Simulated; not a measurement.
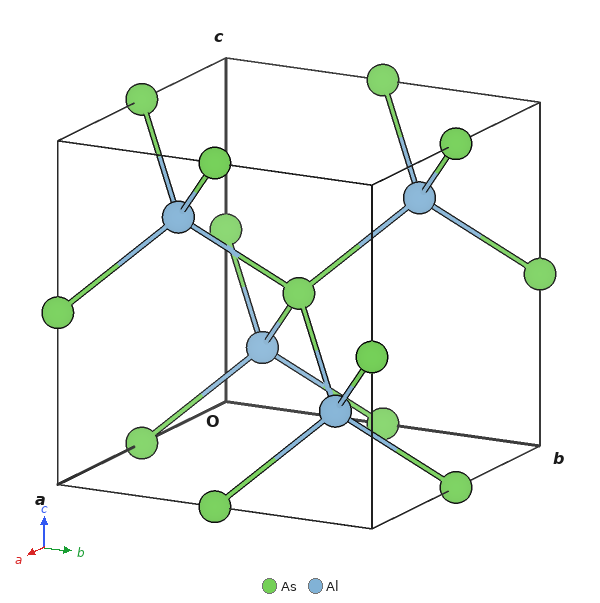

Crystal: AlAs, the end point of a relaxation with DFT PBEsol, scalar-relativistic, plane waves, PAW. One unit cell is drawn above. The drawing is computed from the coordinates (standard cell, symmetry found to 0.002 Å).

```xyz
8
Lattice="5.6746 0.0000 0.0000 0.0000 5.6746 0.0000 0.0000 0.0000 5.6746" Properties=species:S:1:pos:R:3 pbc="T T T"
As    2.8373    0.0000    0.0000
Al    1.4186    1.4186    1.4186
As    2.8373    2.8373    2.8373
Al    1.4186    4.2559    4.2559
As    0.0000    0.0000    2.8373
Al    4.2559    1.4186    4.2559
As    0.0000    2.8373    0.0000
Al    4.2559    4.2559    1.4186
```

> What is its point group?

-43m (Td), order 24, cubic system: three −4 axes, four threefold axes, six mirror planes.

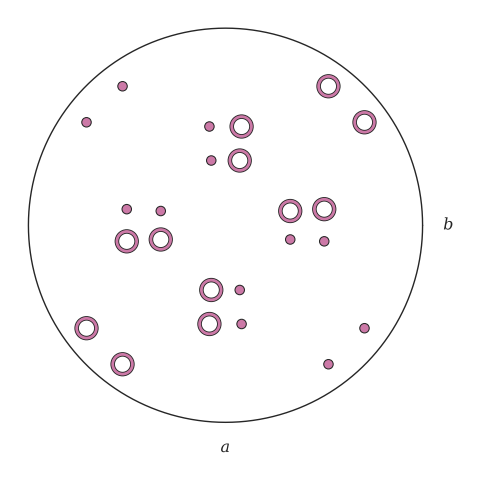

Stereographic projection: filled dots lie in the upper hemisphere, open rings in the lower. The poles are one general form. The c axis points at the viewer.

> What does this class allow?

Class -43m is not centrosymmetric; not polar, but piezoelectricity is allowed; it is not chiral. Its Laue class is m-3m.

Time and hardware: a run of the PBEsol cell relaxation behind this (2 atoms in its input) took 11 s of wall time on one thread of Intel Xeon Platinum 8375C (Ice Lake), with a peak memory of 0.38 GiB. The host was shared, so the time is rough. The program was a development build.
